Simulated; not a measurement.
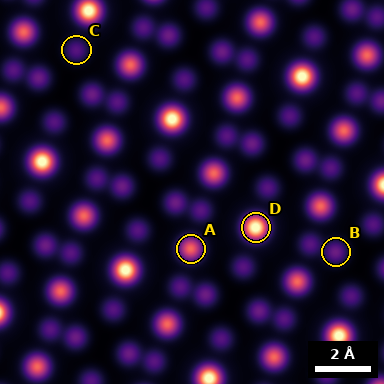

Dark-field STEM-like image of SiNi2O4 (Fd-3m, No. 227) along [110]. Simulation: incoherent imaging, intensity Z^1.7 per atom, probe width 0.59 Å, thin sample. The probe carries 15 % of its weight in a tail 2.5 times as wide. The display is stretched by a gamma of 0.65; percentages refer to the linear signal. Structure used: the end point of a relaxation with DFT, PAW plane waves, pbe+U.

```xyz
56
Lattice="8.1429 0.0000 0.0000 0.0000 8.1429 0.0000 0.0000 0.0000 8.1429" Properties=species:S:1:pos:R:3 pbc="T T T"
Ni    5.0893    5.0893    1.0179
Ni    5.0893    7.1251    3.0536
Ni    3.0536    3.0536    1.0179
Ni    3.0536    1.0179    3.0536
Si    4.0715    0.0000    0.0000
Si    6.1072    2.0357    2.0357
O     3.0012    7.0727    3.0012
O     3.1060    0.9655    0.9655
O     5.1417    1.0702    3.0012
O     0.9655    3.1060    0.9655
O     3.0012    5.1417    1.0702
O     3.1060    3.1060    3.1060
O     5.1417    3.0012    1.0702
O     0.9655    0.9655    3.1060
Ni    5.0893    1.0179    5.0893
Ni    5.0893    3.0536    7.1251
Ni    3.0536    7.1251    5.0893
Ni    3.0536    5.0893    7.1251
Si    4.0715    4.0715    4.0715
Si    6.1072    6.1072    6.1072
O     3.0012    3.0012    7.0727
O     3.1060    5.0369    5.0369
O     5.1417    5.1417    7.0727
O     0.9655    7.1774    5.0369
O     3.0012    1.0702    5.1417
O     3.1060    7.1774    7.1774
O     5.1417    7.0727    5.1417
O     0.9655    5.0369    7.1774
Ni    1.0179    5.0893    5.0893
Ni    1.0179    7.1251    7.1251
Ni    7.1251    3.0536    5.0893
Ni    7.1251    1.0179    7.1251
Si    0.0000    0.0000    4.0715
Si    2.0357    2.0357    6.1072
O     7.0727    7.0727    7.0727
O     7.1774    0.9655    5.0369
O     1.0702    1.0702    7.0727
O     5.0369    3.1060    5.0369
O     7.0727    5.1417    5.1417
O     7.1774    3.1060    7.1774
O     1.0702    3.0012    5.1417
O     5.0369    0.9655    7.1774
Ni    1.0179    1.0179    1.0179
Ni    1.0179    3.0536    3.0536
Ni    7.1251    7.1251    1.0179
Ni    7.1251    5.0893    3.0536
Si    0.0000    4.0715    0.0000
Si    2.0357    6.1072    2.0357
O     7.0727    3.0012    3.0012
O     7.1774    5.0369    0.9655
O     1.0702    5.1417    3.0012
O     5.0369    7.1774    0.9655
O     7.0727    1.0702    1.0702
O     7.1774    7.1774    3.1060
O     1.0702    7.0727    1.0702
O     5.0369    5.0369    3.1060
```

**What lies under each ring?**

A: Ni (1 Ni per 5.76 Å along the beam; about 50 % of the brightest peak). B: Si (1 Si per 5.76 Å along the beam; about 15 % of the brightest peak). C: O (2 O per 5.76 Å along the beam; about 10 % of the brightest peak). D: Ni (2 Ni per 5.76 Å along the beam; the brightest kind). Brightness is counted from the darkest point of the image.

Cost: the run behind this (14 atoms in its input) took 15 min of wall time on 2 threads of Arm Neoverse V2. The command was `dft run input.yaml --threads 2 --pin off --max-ram 4096MiB --backend cpu --events-out ev --progress --plain --runs-dir out`. The host was shared with other jobs. The program was a development build.
